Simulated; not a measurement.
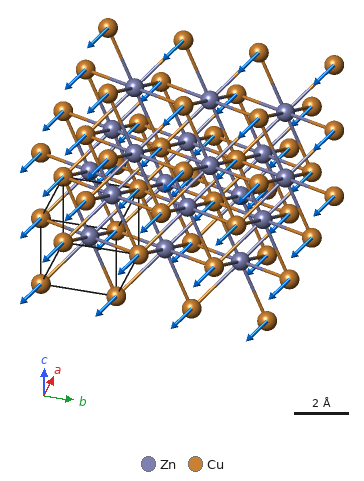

Energy scan for crystalline ZnCu (Pm-3m), in which the whole Cu sublattice is shifted rigidly, towards the nearest copy of atom 1 (Zn) at 2.550 Å, all else fixed. The picture shows the reference cell. The blue arrows give the direction of positive displacement. Style: ball-and-stick. Shown: the cell of the calculation, repeated 3 × 3 × 2 with one cell outlined, from a free direction.

Computed with DFT PBEsol, scalar-relativistic, plane waves, PAW. Settings: plane-wave cutoff 420 eV; k-point mesh 16 × 16 × 16; occupations gaussian; smearing width 0.15 eV; no spin polarisation. Energies (free energies at the smearing named) are counted from the cell as listed in its source, which wasn't relaxed.

The input:
```yaml
crystal:
  lattice:
    - [2.945, 0.0, 0.0]
    - [0.0, 2.945, 0.0]
    - [0.0, 0.0, 2.945]
  atoms:
    - { symbol: Zn, position: [0.5, 0.5, 0.5] }
    - { symbol: Cu, position: [0.0, 0.0, 0.0] }
basis:
  ecutwfc: 420
kpoints:
  mp_grid: { grid: [16, 16, 16] }
hamiltonian:
  xc: pbesol
scf:
  occupations: { method: gaussian, width: 0.15 }
output:
  forces: true
  stress: true
  eigenvalues: true
  write_density: true
  write_potential: true
  elf: true
  volumetric_format: npy
```

Command:
```bash
dft run input.yaml --threads 1 --pin off --max-ram 2560MiB --backend cpu --events-out ev --progress --plain --runs-dir out
```

**Give the energy at each point (the displacement: −0.1000, −0.0750, −0.0500, −0.0250, 0.0000, 0.0125, 0.0250, 0.0375, 0.0500, 0.0625, 0.0750, 0.0875, 0.1000 Å).**

| displacement (Å) | E − E(ref) (meV/cell) |
| --- | --- |
| −0.1000 | 22.4 |
| −0.0750 | 12.5 |
| −0.0500 | 5.5 |
| −0.0250 | 1.4 |
| 0.0000 | 0.0 |
| 0.0125 | 0.3 |
| 0.0250 | 1.4 |
| 0.0375 | 3.1 |
| 0.0500 | 5.5 |
| 0.0625 | 8.7 |
| 0.0750 | 12.5 |
| 0.0875 | 17.1 |
| 0.1000 | 22.4 |

Points that are alike by symmetry were computed once.

The lowest computed point lies at the displacement 0.00 Å (0.0 meV/cell). At the ends of the scan the energy is 22.4 meV/cell (−0.10 Å) and 22.4 meV/cell (0.10 Å). A fit over the points gives a curvature at zero of about 4.4 eV/Å² per cell. The well is symmetric. At the highest point the shortest interatomic distance is 2.45 Å, against 2.55 Å in the reference. The distortion takes the space group from Pm-3m to R3m.

The computed profile (hollow markers are points alike by symmetry):

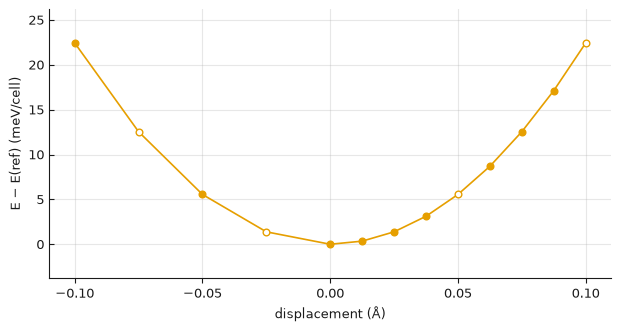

Time and hardware: 9 of the runs behind this (PBEsol single point; inputs of 2 atoms) needed 9.9 to 30 s of wall time each (median 21 s), on one thread of Arm Neoverse N1 or Arm Neoverse V1. The hosts were shared with other jobs. The program was a development build.
